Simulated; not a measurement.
System: zincblende AlAs, space group F-43m, 2 atoms in the primitive cell, volume scaled by a factor 0.94; cubic a = 5.545 Å. Run without spin-orbit coupling: PBE, built-in PAW, 8×8×8 k mesh, 420 eV cutoff, Fermi-Dirac smearing of 0.05 eV. Run with it: PBE, built-in PAW, 8×8×8 k mesh, 420 eV cutoff, Fermi-Dirac smearing of 0.05 eV. Neither carries moments.

Without spin-orbit coupling the direct gap is 2.55 eV at Γ.

### What does spin-orbit coupling change near the gap?

The threefold valence top at Γ (six states with spin) splits into a fourfold level on top and a twofold one 0.31 eV below it, the split-off level. The vertical gap goes from 2.55 to 2.45 eV at Γ. A third of the splitting is 0.10 eV, which accounts for the change at Γ: the fourfold level rises by about that much. The smallest gap over all k points computed narrows from 1.33 eV (valence top at Γ, conduction bottom at X) to 1.23 eV.

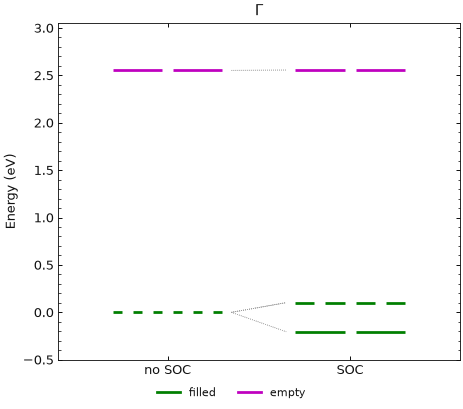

Levels at Γ, each bar one state with spin counted. Zero is the valence top without spin-orbit coupling, and the two sets are aligned on the mean of the six top valence states at Γ.

LDA, GGA and most meta-GGA functionals understate gaps.

Wall times with 2 atoms in the input: PBE single point, 1.2 s on one thread of Intel Xeon at 2.3 GHz; PBE single point with spin-orbit coupling, 14 s on 2 threads of Intel Xeon at 2.5 GHz (Skylake/Cascade Lake). Each time covers all that its run computed. The hosts were shared with other jobs. The program was a development build.
